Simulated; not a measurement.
# Fermi surface of PtPb (space group P6_3/mmc, No. 194)

Input file:

```yaml
crystal:
  lattice:
    - [4.26, 0.0, 0.0]
    - [-2.13, 3.68926822, 0.0]
    - [0.0, 0.0, 5.47]
  atoms:
    - { symbol: Pt, position: [0.33333333, 0.66666667, 0.25] }
    - { symbol: Pt, position: [0.66666667, 0.33333333, 0.75] }
    - { symbol: Pb, position: [0.0, 0.0, 0.0] }
    - { symbol: Pb, position: [0.0, 0.0, 0.5] }
basis:
  ecutwfc: 420
kpoints:
  mp_grid: { grid: [12, 12, 8] }
hamiltonian:
  xc: lda
scf:
  occupations: { method: gaussian, width: 0.05 }
output:
  forces: true
  eigenvalues: true
  eigenstates:
    nscf_kmesh: { grid: [18, 18, 12] }
    top_band: c12
    de_dk: true
    localisation: true
  stress: true
checkpoint:
  write: ck
  compress: false
  write_wavefunctions: false
  write_every: 100000
magnetization:
  noncollinear: true
  spin_orbit: true
```

Run with:

```sh
dft run input.yaml --threads 1 --pin off --max-ram 3072MiB --backend cpu --events-out ev --progress --plain --runs-dir out
```

These are results of DFT LDA, spin-orbit coupling, plane waves, PAW; levels and slopes on a dense k mesh at the converged density, not measurements. Non-magnetic. With an inversion centre and no moment every band is doubly degenerate; a pair is shown and named once. k mesh for the levels: 18×18×12. The geometry was not relaxed (residual pressure 5 GPa).

### 1. The sheets

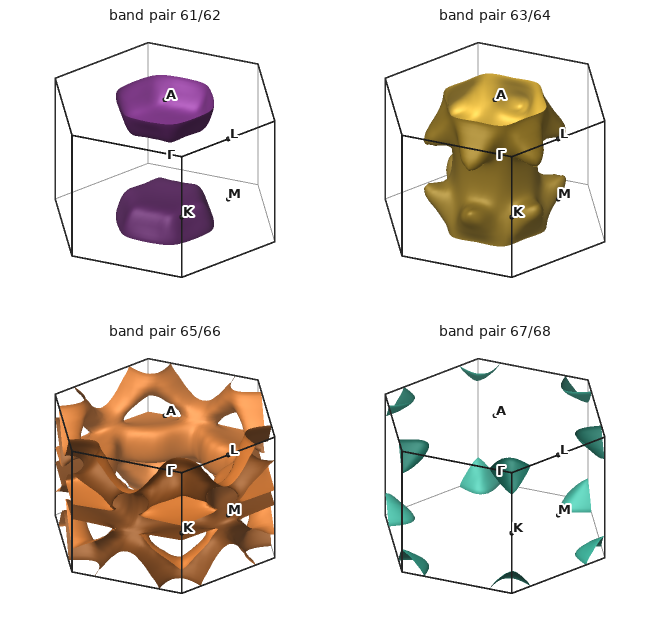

Fermi surface of this crystal. Each panel holds one band. The brighter face of a sheet looks towards empty states.

> Describe the Fermi surface sheet by sheet.

Four doubly degenerate bands cross the Fermi level; this is a three-dimensional metal.

Band pair 61/62: one hole pocket centred at A (7.1 % of the zone).
Band pair 63/64: one open hole tube parallel to Γ–A.
Band pair 65/66: a multiply connected open sheet, with filled and empty regions both running through the repeated zones in all directions (the band is filled at K, H and M and empty at Γ, A and L).
Band pair 67/68: two electron pockets centred at H (each 1.0 % of the zone).
A pocket cut by a face of the zone is counted once with the part on the opposite face.

### 2. Speeds

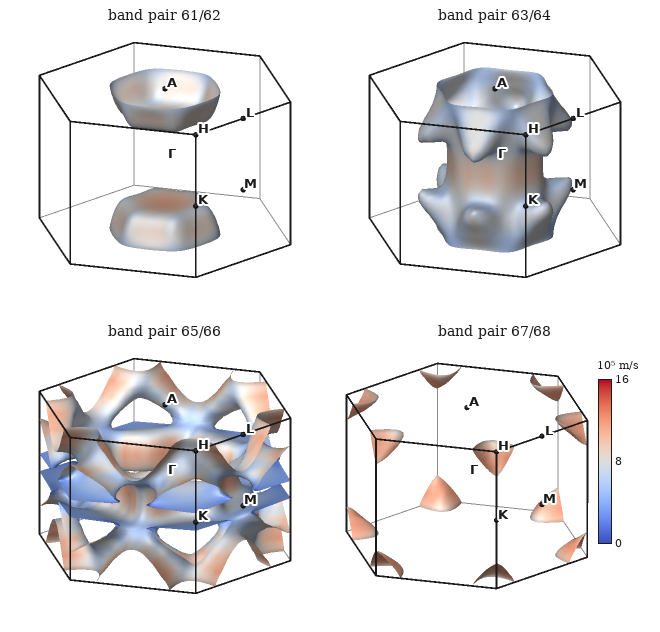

Fermi surface of this crystal, coloured by the Fermi speed.

> Give the range and mean of the Fermi speed for each band.

Band pair 61/62: 7.0 to 11 × 10⁵ m/s over most of the sheet, 8.2 × 10⁵ m/s on average over states. Band pair 63/64: 6.2 to 9.5 × 10⁵ m/s over most of the sheet, 7.3 × 10⁵ m/s on average over states. Band pair 65/66: 3.6 to 11 × 10⁵ m/s over most of the sheet, 6.6 × 10⁵ m/s on average over states. Band pair 67/68: 8.9 to 12 × 10⁵ m/s over most of the sheet, 11 × 10⁵ m/s on average over states.

> Which of these bands adds most to the density of states at the Fermi level?

Band pair 65/66, with 1.3 of 2.2 states/eV per cell.

### 3. Cuts and bands

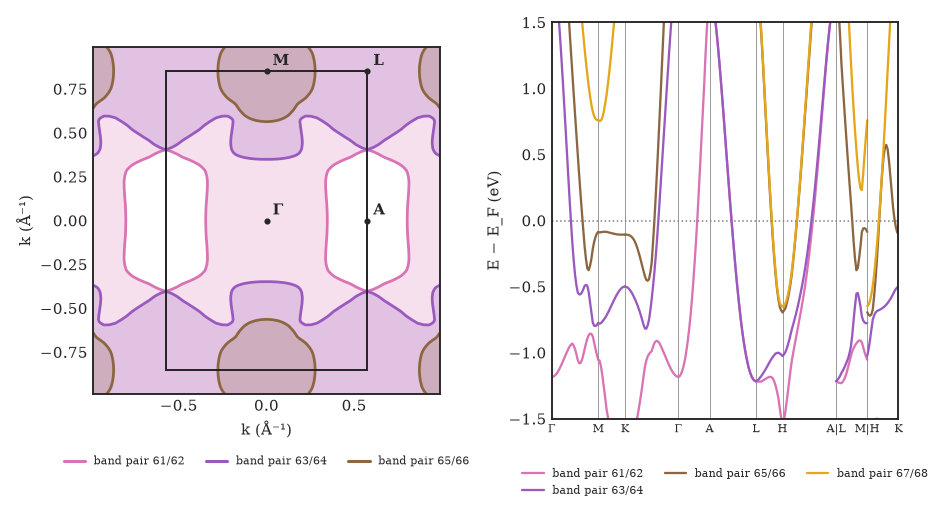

This crystal: cut through the Fermi surface in the plane through Γ, A and M, filled states shaded, and the bands that cross the Fermi level.

> Give each band's level at the labelled points, in eV from the Fermi level.

| band | Γ | A | K | H | M | L |
| --- | --- | --- | --- | --- | --- | --- |
| band pair 61/62 | −1.19 | above | below | below | −1.05 | −1.22 |
| band pair 63/64 | above | above | −0.50 | −1.02 | −0.78 | −1.22 |
| band pair 65/66 | above | above | −0.11 | −0.69 | −0.09 | above |
| band pair 67/68 | above | above | above | −0.65 | +0.76 | above |

Negative values are filled states; "above" and "below" lie outside the plotted window.

Necks and pockets thinner than about two mesh steps aren't resolved, so separate pockets may in truth be joined.

Time for the whole run: 22 min on 1 thread of Arm Neoverse N1 (shared host), peak memory 1.5 GiB.
